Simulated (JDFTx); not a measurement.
**Run report: TiAl, geometry relaxation (part 1 of 3)**

- system: TiAl (2 atoms in the cell)
- method: Kohn-Sham DFT of a periodic cell, PBE, SPMS-PBE-1.0, no spin polarisation (JDFTx 1.7.0 (patched build))

The structure derives from an entry of the Crystallography Open Database.

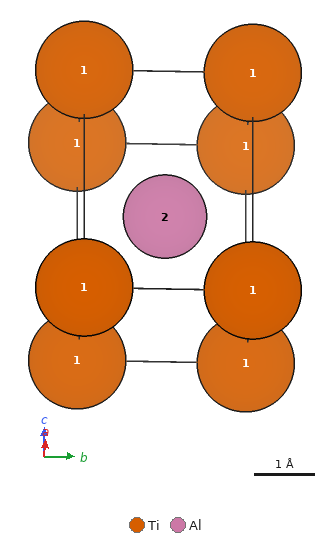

Figure 1. The starting structure (spheres-only view of the cell of the calculation, seen at an oblique angle; atoms are numbered from 1 in the order of the input). An atom can appear more than once, as a periodic image.

**The input**
```
lattice \
    5.3617199334     0.0000000000     0.0000000000 \
    0.0000000000     5.3617199334     0.0000000000 \
    0.0000000000     0.0000000000     7.6705873125
coords-type Cartesian
ion Ti     0.0000000000     0.0000000000     0.0000000000 1
ion Al     2.6808599667     2.6808599667     3.8352936562 1

ion-species pseudo/Ti.upf
ion-species pseudo/Al.upf
elec-cutoff 40 320
elec-ex-corr gga-PBE
kpoint-folding 4 4 4
elec-smearing Fermi 0.0018374661
elec-n-bands 13
electronic-SCF nIterations 100 energyDiffThreshold 1e-09
electronic-minimize nIterations 30 energyDiffThreshold 1e-7
forces-output-coords Cartesian
lattice-minimize nIterations 40 energyDiffThreshold 1e-6

dump-name run.$VAR
dump End Ecomponents EigStats BandEigs Kpoints Forces Stress ElecDensity Dtot KEdensity
```

Launch command:
```bash
jdftx -c 1 -i TiAl.in -o TiAl.out
```

**What the program printed**
```
*************** JDFTx 1.7.0 (patched build) ***************

Input parsed successfully to the following command list (including defaults):
[... the input with its defaults ...]

---------- Setting up symmetries ----------

Found 16 point-group symmetries of the bravais lattice
Found 16 space-group symmetries with basis
Applied RMS atom displacement 2.49999e-11 bohrs to make symmetries exact.

---------- Initializing the Grid ----------
R =
[      5.36172            0            0  ]
[            0      5.36172            0  ]
[            0            0      7.67059  ]
unit cell volume = 220.514
G =
[    1.17186          0          0  ]
[          0    1.17186          0  ]
[          0          0   0.819127  ]
Minimum fftbox size, Smin = [  44  44  64  ]
Chosen fftbox size, S = [  48  48  64  ]

---------- Initializing tighter grid for wavefunction operations ----------
R =
[      5.36172            0            0  ]
[            0      5.36172            0  ]
[            0            0      7.67059  ]
unit cell volume = 220.514
G =
[    1.17186          0          0  ]
[          0    1.17186          0  ]
[          0          0   0.819127  ]
Minimum fftbox size, Smin = [  32  32  44  ]
Chosen fftbox size, S = [  32  32  48  ]

---------- Exchange Correlation functional ----------
Initalized PBE GGA exchange.
Initalized PBE GGA correlation.

---------- Setting up pseudopotentials ----------
Width of ionic core gaussian charges (only for fluid interactions / plotting) set to 0

Reading pseudopotential file 'pseudo/Ti.upf':
  'Ti' pseudopotential, 'PBE' functional
  Generated using ONCVPSP code by D. R. Hamann
  12 valence electrons, 4 orbitals, 6 projectors, 1001 radial grid points, with lMax = 2
    3S    l: 0   occupation:  2.0   eigenvalue: -2.301740
    3P    l: 1   occupation:  6.0   eigenvalue: -1.428110
    3D    l: 2   occupation:  2.0   eigenvalue: -0.156511
    4S    l: 0   occupation:  2.0   eigenvalue: -0.164159
  Core radius for overlap checks: 2.60 bohrs.

Reading pseudopotential file 'pseudo/Al.upf':
  'Al' pseudopotential, 'PBE' functional
  Generated using ONCVPSP code by D. R. Hamann
  3 valence electrons, 2 orbitals, 6 projectors, 1001 radial grid points, with lMax = 2
    3S    l: 0   occupation:  2.0   eigenvalue: -0.284914
    3P    l: 1   occupation:  1.0   eigenvalue: -0.099668
  Core radius for overlap checks: 1.90 bohrs.

Initialized 2 species with 2 total atoms.

Folded 1 k-points by 4x4x4 to 64 k-points.

---------- Setting up k-points, bands, fillings ----------
Reduced to 18 k-points under symmetry.
Computing the number of bands and number of electrons
Calculating initial fillings.
nElectrons:  15.000000   nBands: 13   nStates: 18

----- Setting up reduced wavefunction bases (one per k-point) -----
average nbasis = 2665.172 , ideal nbasis = 2664.531

---------- Setting up ewald sum ----------
Optimum gaussian width for ewald sums = 2.147257 bohr.
Real space sum over 1089 unit cells with max indices [  5  5  4  ]
Reciprocal space sum over 1815 terms with max indices [  5  5  7  ]

---------- Allocating electronic variables ----------
Initializing wave functions:  linear combination of atomic orbitals
Ti pseudo-atom occupations:   s ( 2 2 )  p ( 6 )  d ( 2 )
Al pseudo-atom occupations:   s ( 2 )  p ( 1 )
	FillingsUpdate:  mu: +0.447377774  nElectrons: 15.000000
LCAOMinimize: Iter:   0  F: -59.7472983442877990  |grad|_K:  1.773e-03  alpha:  1.000e+00
	FillingsUpdate:  mu: +0.432221938  nElectrons: 15.000000
LCAOMinimize: Iter:   1  F: -59.7490418139396127  |grad|_K:  2.414e-04  alpha:  2.816e-01  linmin:  2.528e-02  cgtest: -1.748e-01
	FillingsUpdate:  mu: +0.432866864  nElectrons: 15.000000
[... 6 lines of inner loops ...]
LCAOMinimize: Iter:   4  F: -59.7491156192210013  |grad|_K:  7.169e-07  alpha:  9.496e-01  linmin: -6.813e-03  cgtest:  1.560e-02
	FillingsUpdate:  mu: +0.433345261  nElectrons: 15.000000
LCAOMinimize: Iter:   5  F: -59.7491156199747024  |grad|_K:  1.069e-07  alpha:  7.228e-01  linmin:  1.324e-03  cgtest: -1.838e-02
LCAOMinimize: Converged (|Delta F|<1.000000e-06 for 2 iters).

--------- Lattice Minimization ---------

-------- Electronic minimization -----------
Will mix electronic density at each iteration.
	FillingsUpdate:  mu: +0.433345261  nElectrons: 15.000000
	FillingsUpdate:  mu: +0.414003696  nElectrons: 15.000000
SCF: Cycle:  0   F: -59.797428477569646   dF: -4.831e-02   |Residual|: 8.271e-02   |deigs|: 2.266e-02
	FillingsUpdate:  mu: +0.400324670  nElectrons: 15.000000
SCF: Cycle:  1   F: -59.803697297577941   dF: -6.269e-03   |Residual|: 2.556e-02   |deigs|: 2.249e-02
	FillingsUpdate:  mu: +0.401620251  nElectrons: 15.000000
SCF: Cycle:  2   F: -59.804788742451372   dF: -1.091e-03   |Residual|: 1.530e-02   |deigs|: 4.230e-03
	FillingsUpdate:  mu: +0.400234960  nElectrons: 15.000000
SCF: Cycle:  3   F: -59.804904035174530   dF: -1.153e-04   |Residual|: 3.656e-03   |deigs|: 3.523e-03
	FillingsUpdate:  mu: +0.400675531  nElectrons: 15.000000
SCF: Cycle:  4   F: -59.804909668205006   dF: -5.633e-06   |Residual|: 1.360e-03   |deigs|: 9.631e-04
	FillingsUpdate:  mu: +0.400465541  nElectrons: 15.000000
SCF: Cycle:  5   F: -59.804913053409365   dF: -3.385e-06   |Residual|: 2.595e-04   |deigs|: 7.349e-04
	FillingsUpdate:  mu: +0.400435455  nElectrons: 15.000000
SCF: Cycle:  6   F: -59.804913365884381   dF: -3.125e-07   |Residual|: 1.225e-04   |deigs|: 6.373e-04
	FillingsUpdate:  mu: +0.400451587  nElectrons: 15.000000
SCF: Cycle:  7   F: -59.804913475753416   dF: -1.099e-07   |Residual|: 2.415e-05   |deigs|: 3.750e-04
	FillingsUpdate:  mu: +0.400451176  nElectrons: 15.000000
SCF: Cycle:  8   F: -59.804913511238048   dF: -3.548e-08   |Residual|: 1.248e-05   |deigs|: 2.853e-04
	FillingsUpdate:  mu: +0.400450549  nElectrons: 15.000000
SCF: Cycle:  9   F: -59.804913525463981   dF: -1.423e-08   |Residual|: 5.273e-06   |deigs|: 3.634e-04
	FillingsUpdate:  mu: +0.400450358  nElectrons: 15.000000
SCF: Cycle: 10   F: -59.804913529666258   dF: -4.202e-09   |Residual|: 2.495e-06   |deigs|: 2.252e-04
	FillingsUpdate:  mu: +0.400450548  nElectrons: 15.000000
SCF: Cycle: 11   F: -59.804913531374112   dF: -1.708e-09   |Residual|: 1.930e-06   |deigs|: 7.478e-05
	FillingsUpdate:  mu: +0.400450724  nElectrons: 15.000000
SCF: Cycle: 12   F: -59.804913531894996   dF: -5.209e-10   |Residual|: 7.809e-07   |deigs|: 1.563e-04
	FillingsUpdate:  mu: +0.400450746  nElectrons: 15.000000
SCF: Cycle: 13   F: -59.804913532092350   dF: -1.974e-10   |Residual|: 1.246e-06   |deigs|: 9.995e-05
SCF: Converged (|Delta E|<1.000000e-09 for 2 iters).

Setting wave functions to eigenvectors of Hamiltonian
# Lattice vectors:
R =
[      5.36172            0            0  ]
[            0      5.36172            0  ]
[            0            0      7.67059  ]
unit cell volume = 220.514

# Strain tensor in Cartesian coordinates:
[            0            0            0  ]
[            0            0            0  ]
[            0            0            0  ]

# Stress tensor in Cartesian coordinates [Eh/a0^3]:
[ -1.37746e-07            0            0  ]
[            0 -1.37746e-07            0  ]
[            0            0  8.29878e-05  ]

# Ionic positions in cartesian coordinates:
ion Ti  -0.000000000000000  -0.000000000000000  -0.000000000025000 1
ion Al   2.680859966699999   2.680859966699999   3.835293656225000 1

# Forces in Cartesian coordinates:
force Ti  -0.000000000000000  -0.000000000000000   0.000000000000000 1
force Al  -0.000000000000000   0.000000000000000   0.000000000000000 1

# Energy components:
   Eewald =      -39.8208456200222329
       EH =       16.1736913186504729
     Eloc =      -45.3787666071003883
      Enl =       -5.2471854617672262
      Exc =       -9.6552438863906911
 Exc_core =        1.2070181079740343
       KE =       22.9169337323927138
-------------------------------------
     Etot =      -59.8043984162633180
       TS =        0.0005151158290345
-------------------------------------
        F =      -59.8049135320923497

LatticeMinimize: Iter:   0  F: -59.804913532092350  |grad|_K:  3.029e-03

#--- Lowdin population analysis ---
# oxidation-state Ti +0.550
# oxidation-state Al -0.471

-------- Electronic minimization -----------
Will mix electronic density at each iteration.
	FillingsUpdate:  mu: +0.400450746  nElectrons: 15.000000
	FillingsUpdate:  mu: +0.400724520  nElectrons: 15.000000
SCF: Cycle:  0   F: -59.804922349894497   dF: -1.155e-06   |Residual|: 2.060e-04   |deigs|: 5.306e-05
	FillingsUpdate:  mu: +0.400677066  nElectrons: 15.000000
SCF: Cycle:  1   F: -59.804922527557629   dF: -1.777e-07   |Residual|: 6.103e-05   |deigs|: 8.406e-05
	FillingsUpdate:  mu: +0.400684177  nElectrons: 15.000000
SCF: Cycle:  2   F: -59.804922534735454   dF: -7.178e-09   |Residual|: 2.694e-05   |deigs|: 3.393e-05
	FillingsUpdate:  mu: +0.400686614  nElectrons: 15.000000
SCF: Cycle:  3   F: -59.804922536272898   dF: -1.537e-09   |Residual|: 6.833e-06   |deigs|: 3.349e-05
	FillingsUpdate:  mu: +0.400685898  nElectrons: 15.000000
SCF: Cycle:  4   F: -59.804922536623238   dF: -3.503e-10   |Residual|: 2.953e-06   |deigs|: 4.308e-04
	FillingsUpdate:  mu: +0.400686030  nElectrons: 15.000000
SCF: Cycle:  5   F: -59.804922536704424   dF: -8.119e-11   |Residual|: 1.183e-06   |deigs|: 3.576e-04
SCF: Converged (|Delta E|<1.000000e-09 for 2 iters).

Setting wave functions to eigenvectors of Hamiltonian
LatticeMinimize: 	Wolfe criterion not satisfied: alpha: 1  (E-E0)/|gdotd0|: -0.981411  gdotd/gdotd0: 0.962272 (taking cubic step)

-------- Electronic minimization -----------
Will mix electronic density at each iteration.
	FillingsUpdate:  mu: +0.400686030  nElectrons: 15.000000
	FillingsUpdate:  mu: +0.401234601  nElectrons: 15.000000
SCF: Cycle:  0   F: -59.804938788316733   dF: -4.636e-06   |Residual|: 4.280e-04   |deigs|: 8.080e-05
	FillingsUpdate:  mu: +0.401135455  nElectrons: 15.000000
SCF: Cycle:  1   F: -59.804939494267558   dF: -7.060e-07   |Residual|: 1.442e-04   |deigs|: 1.560e-04
	FillingsUpdate:  mu: +0.401154483  nElectrons: 15.000000
SCF: Cycle:  2   F: -59.804939525724272   dF: -3.146e-08   |Residual|: 5.540e-05   |deigs|: 3.324e-05
	FillingsUpdate:  mu: +0.401160598  nElectrons: 15.000000
SCF: Cycle:  3   F: -59.804939530332177   dF: -4.608e-09   |Residual|: 1.779e-05   |deigs|: 1.363e-05
	FillingsUpdate:  mu: +0.401158944  nElectrons: 15.000000
SCF: Cycle:  4   F: -59.804939531385635   dF: -1.053e-09   |Residual|: 8.826e-06   |deigs|: 7.501e-06
	FillingsUpdate:  mu: +0.401158820  nElectrons: 15.000000
SCF: Cycle:  5   F: -59.804939531729516   dF: -3.439e-10   |Residual|: 3.640e-06   |deigs|: 5.940e-06
	FillingsUpdate:  mu: +0.401158453  nElectrons: 15.000000
SCF: Cycle:  6   F: -59.804939531814163   dF: -8.465e-11   |Residual|: 8.402e-07   |deigs|: 5.353e-06
SCF: Converged (|Delta E|<1.000000e-09 for 2 iters).

Setting wave functions to eigenvectors of Hamiltonian
# Lattice vectors:
R =
[      5.36173            0            0  ]
[            0      5.36173            0  ]
[            0            0      7.65905  ]
unit cell volume = 220.184

# Strain tensor in Cartesian coordinates:
[  2.49658e-06            0            0  ]
[            0  2.49658e-06            0  ]
[            0            0  -0.00150361  ]

# Stress tensor in Cartesian coordinates [Eh/a0^3]:
[ -3.95257e-06            0            0  ]
[            0 -3.95257e-06            0  ]
[            0            0  7.38665e-05  ]

# Ionic positions in cartesian coordinates:
ion Ti  -0.000000000000000  -0.000000000000000  -0.000000000024962 1
ion Al   2.680866659671606   2.680866659671606   3.829526857347362 1

# Forces in Cartesian coordinates:
force Ti  -0.000000000000000   0.000000000000000   0.000000000000000 1
force Al  -0.000000000000000  -0.000000000000000   0.000000000000000 1

# Energy components:
   Eewald =      -39.8485933489266557
       EH =       16.1570938954380594
     Eloc =      -45.3357567280946157
      Enl =       -5.2469857418508159
      Exc =       -9.6561837996638058
 Exc_core =        1.2070181131184443
       KE =       22.9189818072827585
-------------------------------------
     Etot =      -59.8044258026966276
       TS =        0.0005137291175389
-------------------------------------
        F =      -59.8049395318141634

LatticeMinimize: Iter:   1  F: -59.804939531814163  |grad|_K:  2.700e-03  alpha:  3.000e+00  linmin: -9.973e-01

#--- Lowdin population analysis ---
# oxidation-state Ti +0.550
# oxidation-state Al -0.471
```
